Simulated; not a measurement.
InTe

```
In Te
1.0
     3.49502   -0.01220   -0.01361
     0.01220   -3.54228   -0.02906
     0.01361   -0.02906   -3.55607
In Te
1 1
Direct
  0.00370 0.98405 0.00286
  0.49630 0.51595 0.49714
```

Space group P1; changed on purpose from its base cell (all atoms moved at random, cell strained at random); not relaxed (largest force 0.4 eV/Å); computed pressure about 17 GPa in this cell; computed without spin polarisation.

Level of theory: DFT PBEsol, scalar-relativistic, plane waves, PAW.

The density is the valence pseudo-density of a PAW calculation; it isn't the true density close to the nuclei.

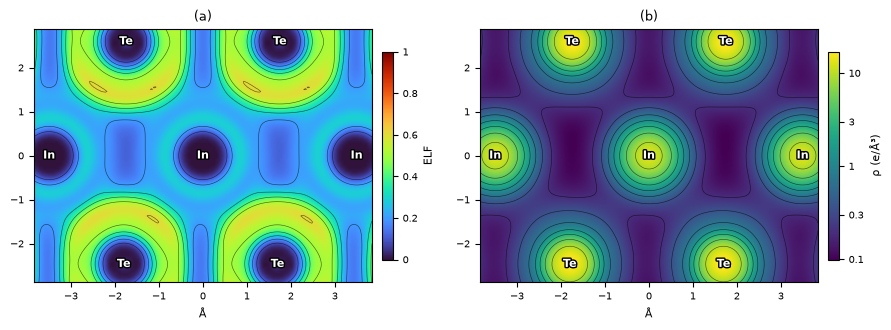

Figure 1. (a) ELF; (b) valence electron density on the (011̄) plane of the conventional cell.

> What does the map show?

- Atoms in the plane: In and Te.
- In–Te (2.99 Å): the density is about 0.27 e/Å³ at the midpoint; the ELF peaks at about 0.60 in the valence shell of Te, 1.2 Å from its nucleus, and drops to about 0.20 between the two atoms; no shared electron pair shows on this line.
- In–Te (3.05 Å): ρ is about 0.24 e/Å³ halfway; the ELF is about 0.40 at the midpoint and 0.20 at its lowest between the atoms.
- In–Te (3.13 Å): ρ at the midpoint is about 0.21 e/Å³; the ELF peaks at about 0.60 in the valence shell of Te, 1.3 Å from its nucleus, and drops to about 0.20 between the two atoms.
- Between the atoms the lowest density in this plane is 0.1 e/Å³.

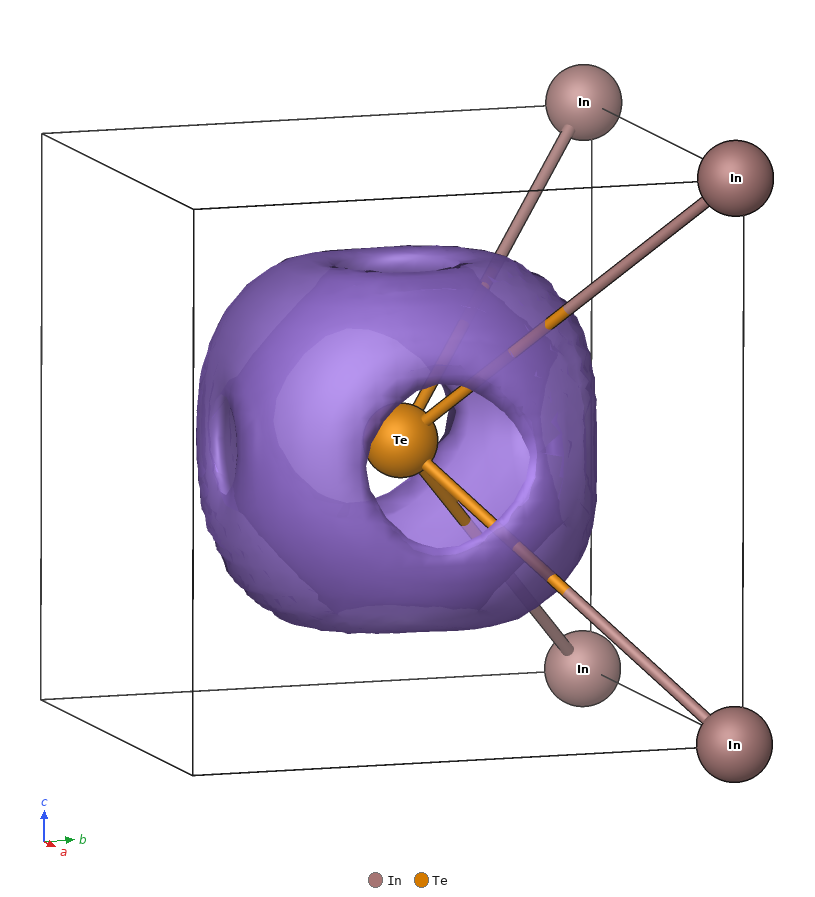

Figure 2. Isosurface of the electron localisation function at 0.55 (purple), seen slightly off an axis. Core shells and regions of very low density are left out. Sticks mark near contacts.

> Describe the localisation domains.

The surface consists of one region wrapped around Te (its valence shell), counted in one cell of 2 atoms. Any copies at cell faces, edges or corners count once.


In–Te (2.95 Å): the ELF is about 0.45 at the midpoint and 0.25 at its lowest between the atoms (no shared electron pair shows on this line).

> Does the calculation make it a metal, or give it a gap?

It has no gap at the Fermi level at this level of theory.

Run time: the PBEsol single point behind this (2 atoms in its input) took 18 s of wall time on one thread (processor not recorded). The command was `dft run input.yaml --threads 1 --pin off --max-ram 1331MiB --backend cpu --events-out ev --progress --plain --runs-dir out`. The program was a development build.
